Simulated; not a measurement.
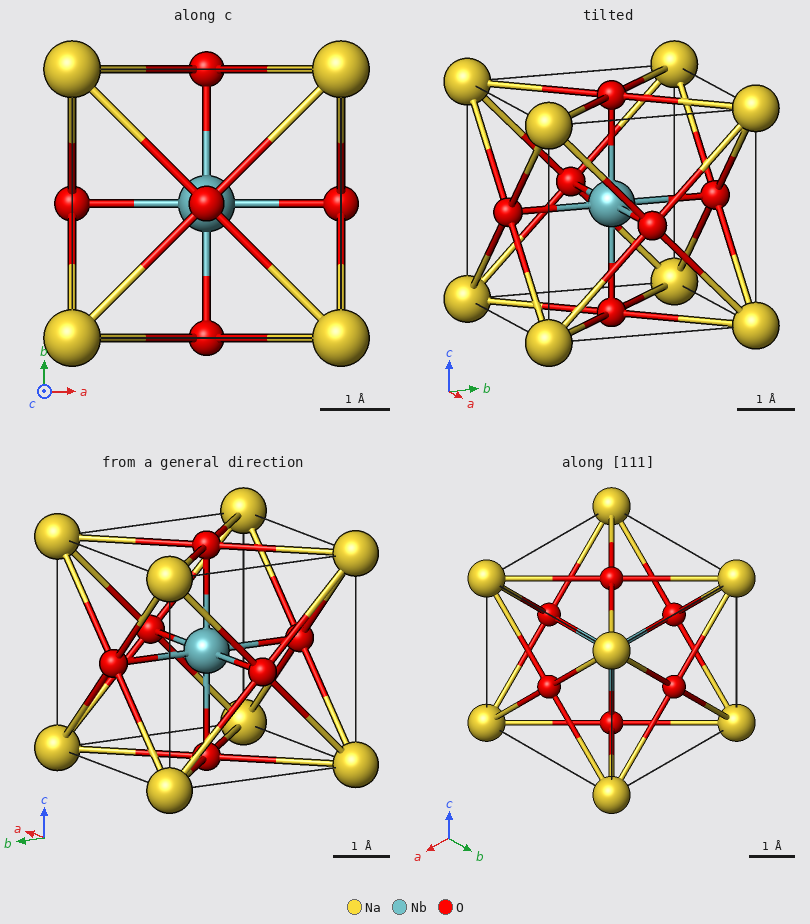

A ball-and-stick rendering, viewed along the c axis, slightly off an axis, from a general direction and along [111]. One conventional unit cell is outlined, and atoms on its boundary appear in each equivalent place.

The box has a = 3.948 Å, b = 3.948 Å, c = 3.948 Å, α = 90.00°, β = 90.00°, γ = 90.00°.

Bonds are drawn for Na–O up to 3.02 Å, Nb–O up to 2.49 Å (cut-off distances).

What ratio of elements does the structure have?

NaNbO3. The cell holds 1 Na, 1 Nb, 3 O, counting shared atoms by their share.

State the space group and its number.

Pm-3m (No. 221), with Na on 1a, Nb on 1b and O on 3c.

Does the bonding give isolated units, chains, sheets or a framework?

The bonds build a three-dimensional framework.

Its origin is a structure as deposited in the Crystallography Open Database. Earlier steps of the study may have refined or changed the cell and positions. It went into a calculation with the program.

Time and hardware: the run behind this (5 atoms in its input) needed 25 s on 2 threads of AMD EPYC 7R13 (Zen 3). Command: `dft run input.yaml --threads 2 --pin off --max-ram 29491MiB --backend cpu --events-out ev --progress --plain --runs-dir out`. The host was shared with other jobs. The program was a development build.
